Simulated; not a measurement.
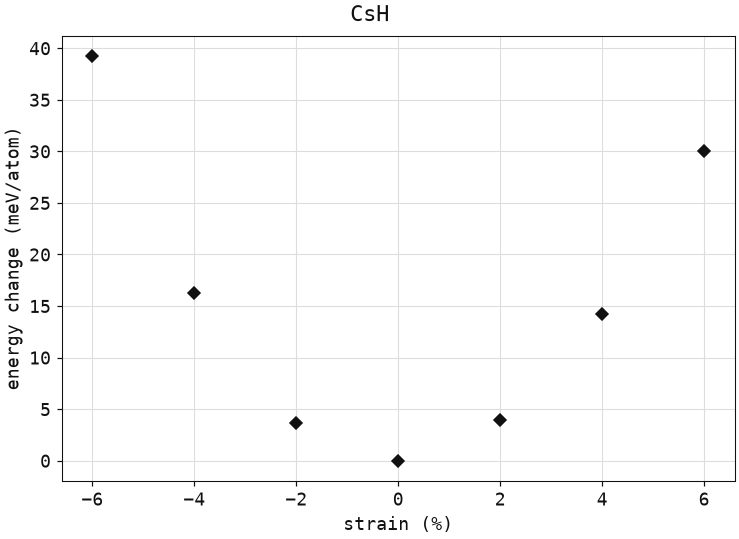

The plot gives the computed energy change against strain for CsH, space group Fm-3m (No. 225).

Structure:
```yaml
crystal:
  lattice:
    - [3.05112, 3.05112, 0.00000]
    - [-3.05112, 3.05112, 0.00000]
    - [0.00000, 0.00000, 6.10224]
  atoms:
    - { symbol: Cs, position: [0.00000, 0.00000, 0.00000] }
    - { symbol: Cs, position: [0.50000, 0.50000, 0.50000] }
    - { symbol: H, position: [0.50000, 0.50000, 0.00000] }
    - { symbol: H, position: [0.00000, 0.00000, 0.50000] }
```

Method: energy, stress and cell of a relaxed crystal along a series of strains, atoms and what the cell freedom names relaxed within the symmetry; stress is positive in compression; plane waves with PAW datasets, Γ-centred k mesh; energies extrapolated to zero smearing. Level: LDA, no spin polarisation.

wave cutoff 420 eV; k mesh 6×6×6; occupations Gaussian; smearing width 0.02 eV; strain kind isotropic; cell freedom cell held, all vectors scaled.

From this curve and the settings, what does the calculation give for the band gap, volume change and stress xx at the same points?

The band gap stays open and runs from 1.380 eV at strain −6 % to 2.005 eV at 6 %. The volume change rises from −16.94 % at strain −6 % to 19.10 % at 6 %. The stress xx falls from 3.06 GPa at strain −6 % to −1.53 GPa at 6 %, and changes sign near 0 %.

```json
{"strain (%)": "-6", "band gap (eV)": "1.380", "volume change (%)": "-16.94", "stress xx (GPa)": "3.06"}
{"strain (%)": "-4", "band gap (eV)": "1.518", "volume change (%)": "-11.53", "stress xx (GPa)": "1.79"}
{"strain (%)": "-2", "band gap (eV)": "1.643", "volume change (%)": "-5.88", "stress xx (GPa)": "0.77"}
{"strain (%)": "0", "band gap (eV)": "1.755", "volume change (%)": "0.00", "stress xx (GPa)": "-0.03"}
{"strain (%)": "2", "band gap (eV)": "1.852", "volume change (%)": "6.12", "stress xx (GPa)": "-0.66"}
{"strain (%)": "4", "band gap (eV)": "1.935", "volume change (%)": "12.49", "stress xx (GPa)": "-1.15"}
{"strain (%)": "6", "band gap (eV)": "2.005", "volume change (%)": "19.10", "stress xx (GPa)": "-1.53"}
```

Run times: 7 timed runs behind this (LDA single point; inputs of 4 atoms) took 3.2 to 5.3 s of wall time each (median 3.4 s), on one thread of Arm Neoverse V1 or Arm Neoverse V2. Launch command: `dft run input.yaml --threads 1 --pin off --max-ram 2560MiB --backend cpu --events-out ev --progress --plain --runs-dir out`. The hosts were shared, and the program was a development build.
